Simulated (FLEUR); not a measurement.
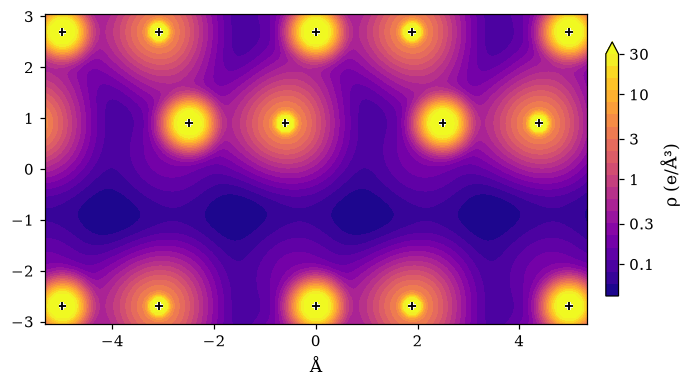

The total electron density on a plane through atoms (crosses mark nuclei in the plane).

Level of theory: FLEUR MaX-R8.1 (later development tree), Kohn-Sham DFT of a periodic cell, PBEsol, all-electron.

Candidates:
A. AlN, a = 3.11 Å, b = 3.11 Å, c = 4.98 Å, α = 90.00°, β = 90.00°, γ = 120.00°. Space group P6₃mc.
B. CO₂, a = 3.95 Å, b = 3.95 Å, c = 6.03 Å, α = 90.00°, β = 90.00°, γ = 90.00°. Space group I-42d; a cell that goes back to a database of computed crystals (as listed there, or changed since), not necessarily the ambient phase.

Which candidate gave the map?

Candidate A: AlN on the (110) plane of the conventional cell, which holds Al and N. Al–N (1.89 Å): ρ is about 0.69 e/Å³ halfway.

Wall-clock times: PBEsol single point (4 atoms), 3.1 min on 4 MPI ranks of Arm Neoverse V2; PBEsol band structure (6 atoms), 8.4 min on 4 MPI ranks of Arm Neoverse V1. This isn't a like-for-like benchmark. The hosts were shared, so the times are rough.
